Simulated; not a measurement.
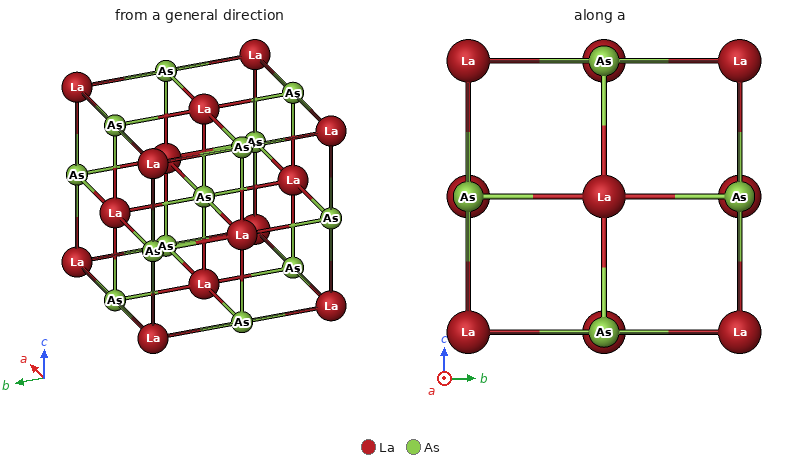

We look at a ball-and-stick model of the crystal from a general direction and along the a axis. The wireframe shows the conventional unit cell.

The bonds drawn are As–La up to 3.86 Å (cut-off distances).

Question: Read off the composition.

Answer: LaAs. The cell holds 4 La, 4 As, counting shared atoms by their share.

Question: Space group?

Answer: Fm-3m (No. 225), with La on 4a and As on 4b.

Question: Which atoms are bonded to As?

Answer: Each As has six La in an octahedral arrangement.

The initial geometry was a structure as deposited in the Crystallography Open Database. Earlier steps of the study, as a rule a relaxation of our own, may have changed the cell and positions, so they can lie some per cent off the listed ones. It was run through an electronic-structure code as a DFT input.

Time and hardware: the run behind this (2 atoms in its input) took 2.3 s (wall time) on one thread of AMD EPYC 9R45 (Zen 5), with a peak memory of 0.48 GiB. The host was shared, and the program was a development build.
